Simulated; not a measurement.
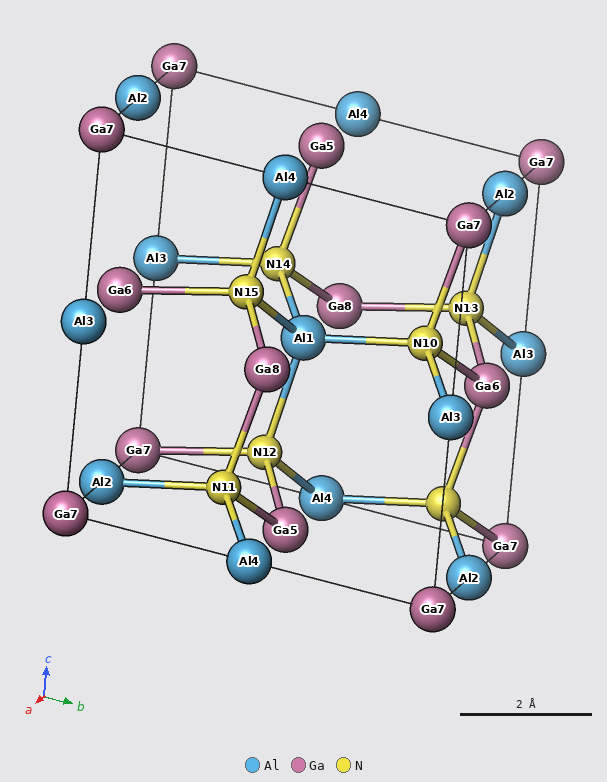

Figure 1. The starting structure (ball-and-stick view of the cell of the calculation, seen slightly off an axis; atoms are numbered from 1 in the order of the input). Near neighbours in the crystal (not all of them lie inside the picture): Al has 4 N at 1.91 Å; Al has 3 N at 1.91 Å; Ga has 3 N at 1.97 Å; Ga has 4 N at 1.97 Å; N has 2 Al at 1.91 Å and 2 Ga at 1.97 Å.

# Al4Ga4N7 (charge +3): geometry relaxation (part 1 of 2)

Al4Ga4N7 (defect cell, 15 atoms in the cell, total charge +3), computed with DFT PBE, scalar-relativistic, plane waves, PAW, no spin polarisation.

The structure derives from a Materials Project entry. It belongs to a series of runs on one base structure; here: N vacancy after atom 14 has jumped, atoms relaxed. Figures and captions count atoms from 1; the log counts them from 0 in places.

### The input
```yaml
crystal:
  lattice:
    - [3.1682734759, 3.1682734759, -4.4631407588]
    - [-3.1682734759, 3.1682734759, 4.4631407588]
    - [3.1682734759, -3.1682734759, 4.4631407588]
  atoms:
    - { symbol: Al, position: [0.5, 0.5, 0.5] }
    - { symbol: Al, position: [0.5, 0.0, 0.0] }
    - { symbol: Al, position: [0.0, 0.0, 0.5] }
    - { symbol: Al, position: [0.0, 0.5, 0.0] }
    - { symbol: Ga, position: [0.5, 0.5, 0.0] }
    - { symbol: Ga, position: [0.5, 0.0, 0.5] }
    - { symbol: Ga, position: [0.0, 0.0, 0.0] }
    - { symbol: Ga, position: [0.0, 0.5, 0.5] }
    - { symbol: "N", position: [0.25, 0.8691374581, 0.1191374581] }
    - { symbol: "N", position: [0.75, 0.8691374581, 0.6191374581] }
    - { symbol: "N", position: [0.75, 0.3691374581, 0.1191374581] }
    - { symbol: "N", position: [0.25, 0.3808625419, 0.1308625419] }
    - { symbol: "N", position: [0.25, 0.8808625419, 0.6308625419] }
    - { symbol: "N", position: [1.25, 1.3691374581, 0.6191374581] }
    - { symbol: "N", position: [0.75, 0.3808625419, 0.6308625419] }
total_charge: 3
basis:
  ecutwfc: 420
kpoints:
  mp_grid: { grid: [4, 4, 4] }
hamiltonian:
  xc: pbe
scf:
  occupations: { method: gaussian, width: 0.05 }
output:
  forces: true
  stress: true
  eigenvalues: true
  write_density: true
  write_potential: true
  elf: true
  volumetric_format: npy
relax:
  adjacent_minimum: "off"
  f_tol: 0.02
  max_steps: 50
```

Hardware: 4 threads of Intel Xeon @ 2.50GHz (Skylake/Cascade Lake), 16 GiB of memory available, shared host.

Launched with:
```bash
dft run input.yaml --threads 4 --pin off --max-ram 9216MiB --backend cpu --events-out ev --progress --plain --runs-dir out
```

### The program's output
```
Warning: output.stress: scf.convergence.dr2_threshold = 1e-7 eV (the SCF's general default) is looser than the 1.5e-9 eV advised for a printed stress (1e-10 eV for each atom of the cell: 15). What an SCF threshold leaves in a stress goes as its square root, and in the free energy as the threshold itself, and one threshold admits the most on a small cell: of the crystals measured, under no hybrid functional and no lock of the moments, on runs that ended without the residual-converged pass, on stresses that held no estimate of that error, the worst erred by over 100 MPa in a component at 1e-7 eV an atom and by under 5 at 1e-10. Every solve of this run answers to scf.convergence.dr2_threshold, and the tensor of one is reported: a single SCF on the reported geometry and on this run's grids (its basis.xc_grid and basis.ecutrho_ratio typed), with scf.convergence.dr2_threshold at 1.5e-9 eV or tighter, prints it and tightens no other solve. Else set scf.convergence.dr2_threshold to 1.5e-9 eV or tighter. The threshold is an SCF's pass mark: one that does not reach it within its budget of iterations ends unconverged, or closes short of it on a stop that the run arms, and scf.convergence.dr2_threshold's page says what that costs each kind of run
Engine: dft, x86_64-unknown-linux-gnu
Pseudopotentials: kind: paw
Pseudopotential: Al, paw, valence charge 3, recommended cutoff 420 eV (normal), Al.paw
Pseudopotential: Ga, paw, valence charge 13, recommended cutoff 420 eV (normal), Ga.paw
Pseudopotential: N, paw, valence charge 5, recommended cutoff 420 eV (normal), N.paw
Functional definition: PBE
  parameter kappa = 0.804
  parameter beta = 0.06672455060314922
  exchange = pbe_x(kappa = kappa, mu = beta*pi^2/3)
  correlation = pbe_c(beta = beta)
Crystal: 15 atoms, lattice volume = 179.203 Å³
Basis set: ecut = 420 eV, 3495 PW (Γ), exchange–correlation on 90×90×90 points (8 copies of the dense FFT grid, shifted against one another)
Bands: 63, of which v1, the nominal top of the filled ones, is band 48 counted from 1 (47 counted from 0)
Symmetry: 4 space group operations
Space group: Imm2 (ITA 44), of the structure as read, at distance tolerance 5.6e-5 Å
k-points: 18 of 64 (time reversal used)
Non-local potential: Al, projectors of the file, l = 0: 2, l = 1: 2, l = 2: 1
Non-local potential: Ga, projectors of the file, l = 0: 2, l = 1: 2, l = 2: 3, l = 3: 1
Non-local potential: N, projectors of the file, l = 0: 2, l = 1: 2, l = 2: 1
PAW form: soft (Blöchl's): semilocal exchange-correlation on the pseudo side does not see the compensation charge
PAW one-centre angular grid: Al, 110 points (default); XC on 64 Gauss nodes
PAW one-centre angular grid: Ga, 590 points (default); XC on 64 Gauss nodes
PAW one-centre angular grid: N, 110 points (default); XC on 64 Gauss nodes
Initial density: superposition of atomic densities (neutral atoms scaled as one to the charged cell's electrons: chi_scale 0, normalization atom), corrected by the library's trained network
Initial wavefunctions: pseudopotential atomic-orbital guess
Functional: x = pbe(κ = 0.804, μ = 0.2195149727645171), c = pbe(β = 0.06672455060314922)
SCF iter   1: F=—  HF=-20012.641303 eV  |F-HF|=—  |Δ(HF+E_count)|=         —  Δρ=1.01e-1  dr2=1.99e1  ethr=1.77e-3  ⟨swp⟩=5.8  Hψ=4455  notcnv=0  defer=54
preconditioner: auto → Kerker (q_TF=auto, 2.459 Å⁻¹)  [metal: Δε(μ)=0.036 eV  Ē_g=17.109 eV  σ=0.050 eV  W_gap=0.34  n_scr=58 (ndim 8)  ℏωp=27.2 eV  f_vac=0.000  D(μ)=2.58/eV (n_scr^D=14)]
SCF iter   2: F=—  HF=-20007.540663 eV  |F-HF|=—  |Δ(HF+E_count)|=    5.10e0  Δρ=4.08e-2  dr2=5.73e0  ethr=1.77e-3  ⟨swp⟩=3.0  Hψ=2351  notcnv=0  defer=177
SCF iter   3: F=—  HF=-20005.687866 eV  |F-HF|=—  |Δ(HF+E_count)|=    1.85e0  Δρ=1.79e-2  dr2=1.29e0  ethr=1.77e-3  ⟨swp⟩=3.0  Hψ=1980  notcnv=0  defer=177
SCF iter   4: F=—  HF=-20005.326252 eV  |F-HF|=—  |Δ(HF+E_count)|=   3.62e-1  Δρ=1.04e-2  dr2=2.11e-1  ethr=1.35e-3  ⟨swp⟩=3.2  Hψ=2206  notcnv=0  defer=147
SCF iter   5: F=—  HF=-20005.300982 eV  |F-HF|=—  |Δ(HF+E_count)|=   2.53e-2  Δρ=2.24e-3  dr2=2.17e-2  ethr=2.19e-4  ⟨swp⟩=2.4  Hψ=1941  notcnv=0  defer=146
SCF iter   6: F=—  HF=-20005.294761 eV  |F-HF|=—  |Δ(HF+E_count)|=   6.22e-3  Δρ=7.36e-4  dr2=1.57e-3  ethr=2.26e-5  ⟨swp⟩=2.0  Hψ=1831  notcnv=0  defer=146
SCF iter   7: F=—  HF=-20005.295226 eV  |F-HF|=—  |Δ(HF+E_count)|=   4.65e-4  Δρ=3.96e-4  dr2=3.66e-4  ethr=1.64e-6  ⟨swp⟩=2.0  Hψ=1757  notcnv=0  defer=146
SCF iter   8: F=—  HF=-20005.295271 eV  |F-HF|=—  |Δ(HF+E_count)|=   4.44e-5  Δρ=2.93e-4  dr2=1.38e-4  ethr=3.81e-7  ⟨swp⟩=2.0  Hψ=1851  notcnv=0  defer=146
SCF iter   9: F=—  HF=-20005.295155 eV  |F-HF|=—  |Δ(HF+E_count)|=   1.16e-4  Δρ=6.73e-5  dr2=1.69e-5  ethr=1.44e-7  ⟨swp⟩=2.0  Hψ=1773  notcnv=0  defer=146
SCF iter  10: F=-20005.295159 eV  HF=-20005.295159 eV  |F-HF|=1.15e-7  |Δ(HF+E_count)|=   4.00e-6  Δρ=1.54e-5  dr2=8.38e-7  ethr=1.04e-8  ⟨swp⟩=18.6  Hψ=10925  notcnv=0
SCF 1 converged in 10 iterations: F = -20005.295159 eV  dr2 = 8.38e-7
  greatest PAW one-centre occupation: 0.995 electrons in one spin orbital (limit 2), on the Ga atom at site 7 (counted from 0), in its partial waves of l = 2
relax step   1: F+E_penalty+E_count = -20005.29515861 eV  Δ(F+E_penalty+E_count) = +0.000e0 eV  max|allowed force component| = 1.912e0 eV/Å  Δτ_max = 0.0000 Å  (10 SCF iters, dr2 threshold 1.00e-5 eV, accepted)
Initial density: handed on by an earlier stage of this run
Initial wavefunctions: those handed on with the density
SCF iter   1: F=—  HF=-20007.097399 eV  |F-HF|=—  |Δ(HF+E_count)|=         —  Δρ=4.37e-2  dr2=3.31e0  ethr=3.10e-3  ⟨swp⟩=4.7  Hψ=3327  notcnv=0  defer=39
preconditioner: auto → Kerker (q_TF=auto, 2.459 Å⁻¹)  [metal: Δε(μ)=0.046 eV  Ē_g=14.803 eV  σ=0.050 eV  W_gap=0.47  n_scr=58 (ndim 8)  ℏωp=27.2 eV  f_vac=0.000  D(μ)=1.49/eV (n_scr^D=8)]
SCF iter   2: F=—  HF=-20006.426878 eV  |F-HF|=—  |Δ(HF+E_count)|=   6.71e-1  Δρ=2.00e-2  dr2=6.09e-1  ethr=3.10e-3  ⟨swp⟩=2.0  Hψ=1414  notcnv=0  defer=167
SCF iter   3: F=—  HF=-20006.275344 eV  |F-HF|=—  |Δ(HF+E_count)|=   1.52e-1  Δρ=5.73e-3  dr2=1.02e-1  ethr=6.34e-4  ⟨swp⟩=2.3  Hψ=1869  notcnv=0  defer=167
SCF iter   4: F=—  HF=-20006.261458 eV  |F-HF|=—  |Δ(HF+E_count)|=   1.39e-2  Δρ=2.45e-3  dr2=1.86e-2  ethr=1.06e-4  ⟨swp⟩=2.0  Hψ=1928  notcnv=0  defer=171
SCF iter   5: F=—  HF=-20006.258381 eV  |F-HF|=—  |Δ(HF+E_count)|=   3.08e-3  Δρ=1.42e-3  dr2=7.69e-3  ethr=1.94e-5  ⟨swp⟩=2.1  Hψ=2110  notcnv=0  defer=168
SCF iter   6: F=—  HF=-20006.254468 eV  |F-HF|=—  |Δ(HF+E_count)|=   3.91e-3  Δρ=4.55e-4  dr2=1.46e-3  ethr=8.01e-6  ⟨swp⟩=2.0  Hψ=1609  notcnv=0  defer=168
SCF iter   7: F=—  HF=-20006.254333 eV  |F-HF|=—  |Δ(HF+E_count)|=   1.35e-4  Δρ=1.24e-4  dr2=5.61e-5  ethr=1.52e-6  ⟨swp⟩=2.0  Hψ=1306  notcnv=0  defer=168
SCF iter   8: F=-20006.254332 eV  HF=-20006.254338 eV  |F-HF|=5.22e-6  |Δ(HF+E_count)|=   4.34e-6  Δρ=5.24e-5  dr2=1.09e-5  ethr=5.84e-8  ⟨swp⟩=17.2  Hψ=10906  notcnv=0
SCF 2 converged in 8 iterations: F = -20006.254332 eV  dr2 = 1.09e-5
  greatest PAW one-centre occupation: 0.995 electrons in one spin orbital (limit 2), on the Ga atom at site 6 (counted from 0), in its partial waves of l = 2
relax step   2: F+E_penalty+E_count = -20006.25433236 eV  Δ(F+E_penalty+E_count) = -9.592e-1 eV  max|allowed force component| = 8.228e-1 eV/Å  Δτ_max = 0.1478 Å  (8 SCF iters, dr2 threshold 1.00e-4 eV, accepted)
iter 1 solved again at ethr=1.72e-3 eV; its pass at ethr=3.10e-3 eV (dr2=1.65e0 eV) is discarded
SCF iter   1: F=—  HF=-20006.879602 eV  |F-HF|=—  |Δ(HF+E_count)|=         —  Δρ=3.40e-2  dr2=1.66e0  ethr=1.72e-3  ⟨swp⟩=1.0  Hψ=4490  notcnv=0  defer=111
preconditioner: auto → Kerker (q_TF=auto, 2.459 Å⁻¹)  [metal: Δε(μ)=0.018 eV  Ē_g=14.801 eV  σ=0.050 eV  W_gap=0.20  n_scr=58 (ndim 8)  ℏωp=27.2 eV  f_vac=0.000  D(μ)=0.76/eV (n_scr^D=0)]
SCF iter   2: F=—  HF=-20006.475945 eV  |F-HF|=—  |Δ(HF+E_count)|=   4.04e-1  Δρ=1.64e-2  dr2=5.20e-1  ethr=1.72e-3  ⟨swp⟩=2.8  Hψ=1693  notcnv=0  defer=111
preconditioner: auto → Resta (q_TF=auto, 2.459 Å⁻¹)  ε∞=4.4  [insulator: Δε(μ)=0.070 eV  Ē_g=14.752 eV  σ=0.050 eV  W_gap=0.67  n_scr=58 (ndim 8)  ℏωp=27.2 eV  f_vac=0.000  D(μ)=0.73/eV (n_scr^D=0)  ε∞_Penn≈4.4]
SCF iter   3: F=—  HF=-20006.345097 eV  |F-HF|=—  |Δ(HF+E_count)|=   1.31e-1  Δρ=4.23e-3  dr2=4.67e-2  ethr=5.41e-4  ⟨swp⟩=2.9  Hψ=2119  notcnv=0  defer=163
SCF iter   4: F=—  HF=-20006.342052 eV  |F-HF|=—  |Δ(HF+E_count)|=   3.05e-3  Δρ=1.83e-3  dr2=7.91e-3  ethr=4.87e-5  ⟨swp⟩=2.0  Hψ=2132  notcnv=0  defer=173
SCF iter   5: F=—  HF=-20006.340246 eV  |F-HF|=—  |Δ(HF+E_count)|=   1.81e-3  Δρ=8.34e-4  dr2=2.81e-3  ethr=8.24e-6  ⟨swp⟩=2.0  Hψ=1641  notcnv=0  defer=173
SCF iter   6: F=—  HF=-20006.340204 eV  |F-HF|=—  |Δ(HF+E_count)|=   4.10e-5  Δρ=3.26e-4  dr2=2.45e-4  ethr=2.93e-6  ⟨swp⟩=1.0  Hψ=961  notcnv=0  defer=173
SCF iter   7: F=—  HF=-20006.340168 eV  |F-HF|=—  |Δ(HF+E_count)|=   3.65e-5  Δρ=9.10e-5  dr2=4.24e-5  ethr=2.55e-7  ⟨swp⟩=2.0  Hψ=1612  notcnv=0  defer=173
SCF iter   8: F=-20006.340174 eV  HF=-20006.340175 eV  |F-HF|=8.98e-7  |Δ(HF+E_count)|=   6.75e-6  Δρ=1.92e-5  dr2=8.08e-7  ethr=4.41e-8  ⟨swp⟩=17.2  Hψ=10921  notcnv=0
SCF 3 converged in 8 iterations: F = -20006.340174 eV  dr2 = 8.08e-7
relax step   3: F+E_penalty+E_count = -20006.34017382 eV  Δ(F+E_penalty+E_count) = -8.584e-2 eV  max|allowed force component| = 4.246e-1 eV/Å  Δτ_max = 0.1125 Å  (8 SCF iters, dr2 threshold 4.23e-5 eV, accepted)
SCF iter   1: F=—  HF=-20006.430788 eV  |F-HF|=—  |Δ(HF+E_count)|=         —  Δρ=1.10e-2  dr2=1.85e-1  ethr=2.47e-3  ⟨swp⟩=3.1  Hψ=2134  notcnv=0  defer=158
preconditioner: auto → Kerker (q_TF=auto, 2.459 Å⁻¹)  [metal: Δε(μ)=0.009 eV  Ē_g=14.620 eV  σ=0.050 eV  W_gap=0.10  n_scr=58 (ndim 8)  ℏωp=27.2 eV  f_vac=0.000  D(μ)=7.90/eV (n_scr^D=64)]
SCF iter   2: F=—  HF=-20006.391927 eV  |F-HF|=—  |Δ(HF+E_count)|=   3.89e-2  Δρ=5.30e-3  dr2=4.63e-2  ethr=1.93e-4  ⟨swp⟩=2.0  Hψ=1408  notcnv=0  defer=171
SCF iter   3: F=—  HF=-20006.380273 eV  |F-HF|=—  |Δ(HF+E_count)|=   1.17e-2  Δρ=5.61e-4  dr2=1.97e-3  ethr=4.82e-5  ⟨swp⟩=2.0  Hψ=1906  notcnv=0  defer=171
SCF iter   4: F=—  HF=-20006.380537 eV  |F-HF|=—  |Δ(HF+E_count)|=   2.63e-4  Δρ=4.24e-4  dr2=5.49e-4  ethr=2.05e-6  ⟨swp⟩=2.0  Hψ=1500  notcnv=0  defer=171
SCF iter   5: F=—  HF=-20006.380380 eV  |F-HF|=—  |Δ(HF+E_count)|=   1.57e-4  Δρ=2.33e-4  dr2=1.78e-4  ethr=5.71e-7  ⟨swp⟩=2.0  Hψ=1661  notcnv=0  defer=171
SCF iter   6: F=—  HF=-20006.380316 eV  |F-HF|=—  |Δ(HF+E_count)|=   6.41e-5  Δρ=8.79e-5  dr2=5.25e-5  ethr=1.85e-7  ⟨swp⟩=2.4  Hψ=1773  notcnv=0  defer=171
SCF iter   7: F=-20006.380307 eV  HF=-20006.380310 eV  |F-HF|=2.63e-6  |Δ(HF+E_count)|=   5.82e-6  Δρ=2.87e-5  dr2=4.95e-6  ethr=3.48e-8  ⟨swp⟩=16.8  Hψ=10405  notcnv=0
SCF 4 converged in 7 iterations: F = -20006.380307 eV  dr2 = 4.95e-6
  greatest PAW one-centre occupation: 0.995 electrons in one spin orbital (limit 2), on the Ga atom at site 4 (counted from 0), in its partial waves of l = 2
relax step   4: F+E_penalty+E_count = -20006.38030746 eV  Δ(F+E_penalty+E_count) = -4.013e-2 eV  max|allowed force component| = 1.504e-1 eV/Å  Δτ_max = 0.0415 Å  (7 SCF iters, dr2 threshold 3.34e-5 eV, accepted)
SCF iter   1: F=—  HF=-20006.385466 eV  |F-HF|=—  |Δ(HF+E_count)|=         —  Δρ=2.53e-3  dr2=7.72e-3  ethr=8.77e-5  ⟨swp⟩=2.7  Hψ=2166  notcnv=0  defer=170
preconditioner: auto → Kerker (q_TF=auto, 2.459 Å⁻¹)  [metal: Δε(μ)=0.041 eV  Ē_g=14.646 eV  σ=0.050 eV  W_gap=0.40  n_scr=58 (ndim 8)  ℏωp=27.2 eV  f_vac=0.000  D(μ)=5.46/eV (n_scr^D=50)]
SCF iter   2: F=—  HF=-20006.383918 eV  |F-HF|=—  |Δ(HF+E_count)|=   1.55e-3  Δρ=1.23e-3  dr2=2.23e-3  ethr=8.04e-6  ⟨swp⟩=1.0  Hψ=1314  notcnv=0  defer=170
SCF iter   3: F=—  HF=-20006.383598 eV  |F-HF|=—  |Δ(HF+E_count)|=   3.20e-4  Δρ=1.41e-4  dr2=7.81e-5  ethr=2.33e-6  ⟨swp⟩=2.0  Hψ=1720  notcnv=0  defer=170
SCF iter   4: F=—  HF=-20006.383590 eV  |F-HF|=—  |Δ(HF+E_count)|=   7.92e-6  Δρ=5.07e-5  dr2=1.04e-5  ethr=8.14e-8  ⟨swp⟩=2.0  Hψ=1523  notcnv=0  defer=170
SCF iter   5: F=—  HF=-20006.383588 eV  |F-HF|=—  |Δ(HF+E_count)|=   1.96e-6  Δρ=3.54e-5  dr2=3.14e-6  ethr=1.09e-8  ⟨swp⟩=2.0  Hψ=1792  notcnv=0  defer=170
SCF iter   6: F=-20006.383586 eV  HF=-20006.383586 eV  |F-HF|=1.56e-7  |Δ(HF+E_count)|=   1.74e-6  Δρ=1.27e-5  dr2=5.89e-7  ethr=2.95e-9  ⟨swp⟩=14.6  Hψ=9790  notcnv=0
SCF 5 converged in 6 iterations: F = -20006.383586 eV  dr2 = 5.89e-7
relax step   5: F+E_penalty+E_count = -20006.38358587 eV  Δ(F+E_penalty+E_count) = -3.278e-3 eV  max|allowed force component| = 1.571e-2 eV/Å  Δτ_max = 0.0082 Å  (6 SCF iters, dr2 threshold 2.84e-6 eV, accepted)
iter 1 solved again at ethr=6.31e-10 eV; its pass at ethr=3.10e-3 eV (dr2=6.06e-7 eV) is discarded
SCF iter   1: F=—  HF=-20006.383490 eV  |F-HF|=—  |Δ(HF+E_count)|=         —  Δρ=1.28e-5  dr2=6.08e-7  ethr=6.31e-10  ⟨swp⟩=1.0  Hψ=2772  notcnv=0
preconditioner: auto → Kerker (q_TF=auto, 2.459 Å⁻¹)  [metal: Δε(μ)=0.047 eV  Ē_g=14.644 eV  σ=0.050 eV  W_gap=0.45  n_scr=58 (ndim 8)  ℏωp=27.2 eV  f_vac=0.000  D(μ)=5.43/eV (n_scr^D=50)]
SCF iter   2: F=—  HF=-20006.383586 eV  |F-HF|=—  |Δ(HF+E_count)|=   9.56e-5  Δρ=9.04e-6  dr2=3.54e-7  ethr=6.31e-10  ⟨swp⟩=2.0  Hψ=1824  notcnv=0
SCF iter   3: F=—  HF=-20006.383586 eV  |F-HF|=—  |Δ(HF+E_count)|=   4.09e-8  Δρ=4.96e-6  dr2=1.08e-7  ethr=3.69e-10  ⟨swp⟩=2.2  Hψ=1626  notcnv=0
iter 4 did not close the SCF: its close was put off for the readings that it lacked (scf_convergence_deferred on its scf_iter line)
SCF iter   4: F=-20006.383586 eV  HF=-20006.383586 eV  |F-HF|=1.07e-8  |Δ(HF+E_count)|=   2.43e-8  Δρ=2.26e-6  dr2=2.01e-8  ethr=1.13e-10  ⟨swp⟩=2.2  Hψ=1810  notcnv=0
iter 5 did not close the SCF: its close was put off for the readings that it lacked (scf_convergence_deferred on its scf_iter line)
SCF iter   5: F=-20006.383586 eV  HF=-20006.383586 eV  |F-HF|=1.14e-9  |Δ(HF+E_count)|=  3.17e-10  Δρ=8.17e-7  dr2=1.48e-9  ethr=2.09e-11  ⟨swp⟩=2.2  Hψ=1534  notcnv=0
SCF iter   6: F=-20006.383586 eV  HF=-20006.383586 eV  |F-HF|=3.64e-12  |Δ(HF+E_count)|=  4.55e-10  Δρ=2.45e-7  dr2=1.22e-10  ethr=1.54e-12  ⟨swp⟩=4.5  Hψ=5717  notcnv=0
SCF 6 converged in 6 iterations: F = -20006.383586 eV  dr2 = 1.22e-10
relax step   6: F+E_penalty+E_count = -20006.38358608 eV  Δ(F+E_penalty+E_count) = -2.070e-7 eV  max|allowed force component| = 1.529e-2 eV/Å  Δτ_max = 0.0000 Å  (6 SCF iters, accepted)
```

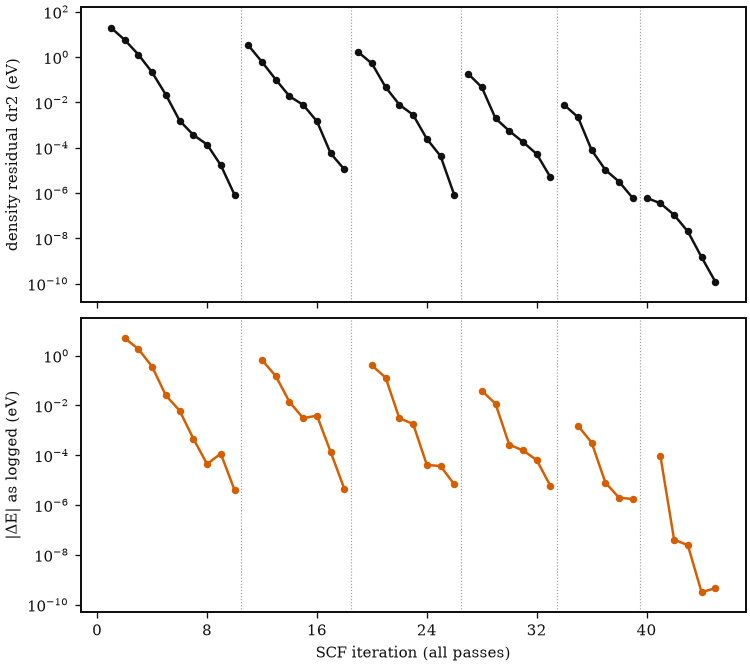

Figure 2. Convergence of the self-consistent field: density residual dr2 and size of the energy change against the SCF iteration. The dotted lines part the SCF passes of the relaxation: geometry steps, rejected trials and re-solves on a re-selected basis. The 6 passes take 6 to 10 iterations each, 45 in all.

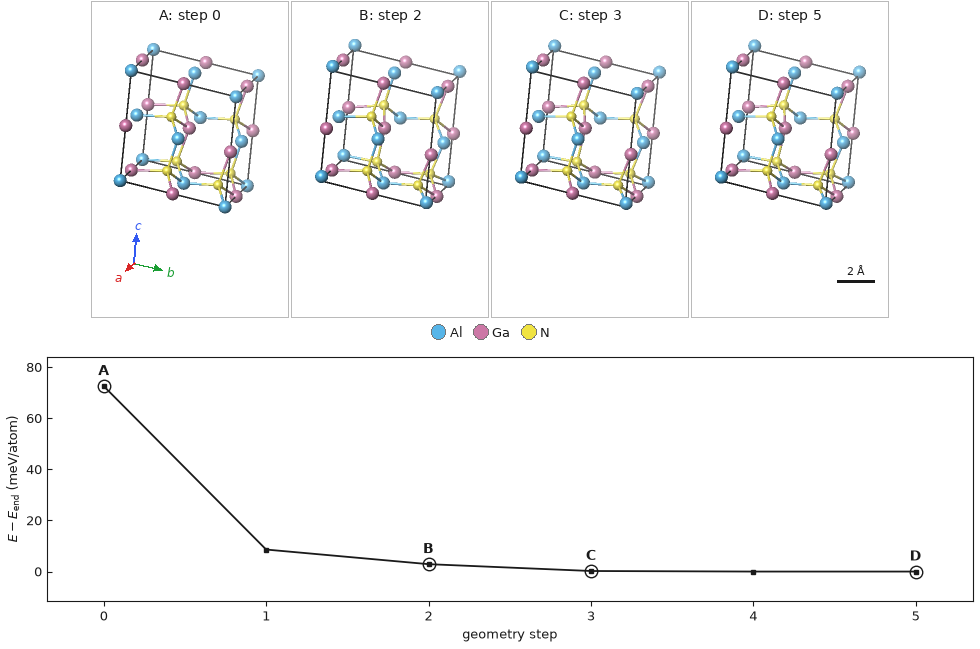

Figure 3. Frames of the relaxation (ball-and-stick view of the cell of the calculation (origin shifted), seen slightly off an axis) above the curves, on which the letters mark them (the first geometry is step 0 here and step 1 in the log).

The PBE relaxation behind this (15 atoms in its input) took 30 s of wall time on 4 threads of Intel Xeon Platinum 8259CL (Skylake/Cascade Lake). The machine was shared, so the time is rough. The program was a development build.
